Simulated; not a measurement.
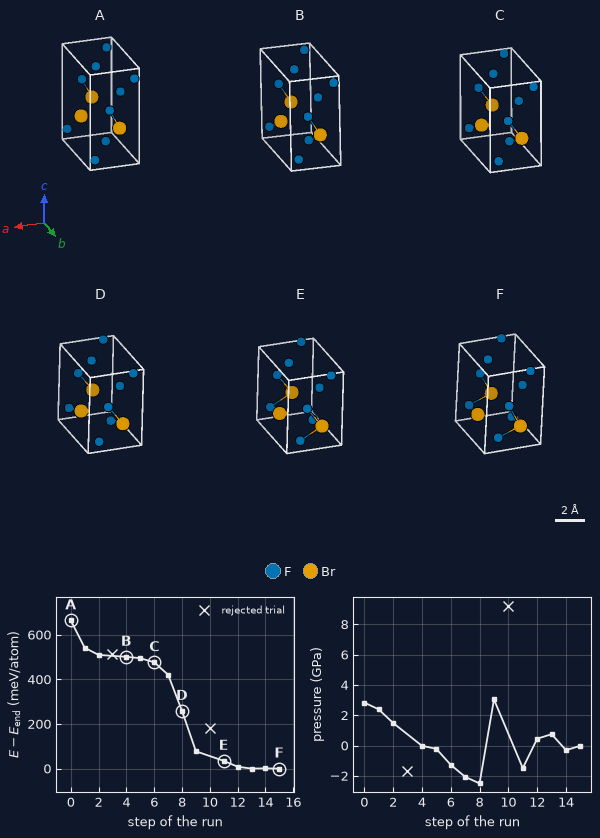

Frames of a relaxation of crystalline BrF3 (set up in Cm), marked on the history of the run. The picture is a ball-and-stick view of the cell of the calculation, seen from a free direction.

Case: 6 of 8 Br sites taken by F, cell and atoms relaxed.

Computed with DFT PBE+D3(BJ), scalar-relativistic, plane waves, PAW.

Input
```yaml
crystal:
  lattice:
    - [0.0, 3.6754473579, 0.0]
    - [-5.9738965431, 0.0, 0.0]
    - [0.0, 0.0, 7.3055454314]
  atoms:
    - { symbol: F, position: [0.8996178301, 0.0, 0.1000543079] }
    - { symbol: F, position: [0.3996178301, 0.5, 0.1000543079] }
    - { symbol: Br, position: [0.3996178301, 0.0, 0.3999456921] }
    - { symbol: Br, position: [0.8996178301, 0.5, 0.3999456921] }
    - { symbol: F, position: [0.1003821699, 0.0, 0.8999456921] }
    - { symbol: F, position: [0.6003821699, 0.5, 0.8999456921] }
    - { symbol: F, position: [0.6003821699, 0.0, 0.6000543079] }
    - { symbol: F, position: [0.1003821699, 0.5, 0.6000543079] }
basis:
  ecutwfc: 420
kpoints:
  mp_grid: { grid: [8, 4, 4] }
hamiltonian:
  xc: pbe
  dispersion: d3bj
scf:
  occupations: { method: gaussian, width: 0.02 }
output:
  forces: true
  stress: true
  eigenvalues: true
relax:
  adjacent_minimum: "off"
  f_tol: 0.015
  max_steps: 60
  cell: { stress_tol: 0.15 }
```

Command:
```bash
dft run input.yaml --threads 1 --pin off --max-ram 2560MiB --backend cpu --events-out ev --progress --plain --runs-dir out
```

Describe the path.

Answer. The run was cut off at its time limit before the relaxation converged, so the last structure is only a point on the way. The largest moves relative to the cell, 0.74 Å, are those of F1, F2, F5 and F6. F1 goes along [−2 0 1]. Largest moves by element: F 0.74 Å, Br 0.70 Å. The volume changes by −4.1 %, with a 3.675 → 4.188 Å (+13.9 %), b 5.974 → 6.250 Å (+4.6 %), c 7.306 → 5.896 Å (−19.3 %), β 90.0° → 94.9°. Some distances before and after: Br3–F5 3.815 → 1.839 Å, F1–Br3 2.860 → 1.788 Å, Br3–F7 1.638 → 1.846 Å. New near contacts form: Br3–F5 (3.81 → 1.84 Å), Br4–F6 (3.81 → 1.84 Å), F1–Br3 (2.86 → 1.79 Å), F2–Br4 (2.86 → 1.79 Å). The space group stays Cm (No. 8). After 13 accepted moves (15 points after the start) the energy has fallen by 664 meV per atom. Largest force component: 4.8 eV/Å at the start, 0.016 eV/Å at the end. The pressure goes from 2.84 to −0.01 GPa. The line search rejected the trial steps at points 3, 10 of the run, counted from 0. From step 0 to 4: F and Br atoms move most (0.23 Å), volume −0.6 %, energy −163 meV per atom. From step 4 to 6: F atoms move most (0.17 Å), volume −1.6 %, energy −24.6 meV per atom. From step 6 to 8: F atoms move most (0.23 Å), volume −4.9 %, energy −218 meV per atom. From step 8 to 11: F atoms move most (0.19 Å), volume −1.4 %, energy −224 meV per atom. From step 11 to 15: F atoms move most (0.20 Å), volume +4.5 %, energy −34.7 meV per atom.

Cost: the PBE+D3(BJ) cell relaxation behind this (8 atoms in its input) was stopped at its time limit after 7.2 min of wall time on one thread of AMD EPYC 7R43 (Zen 3), with a peak memory of 0.55 GiB. The host was shared, so the time is rough. The program was a development build.
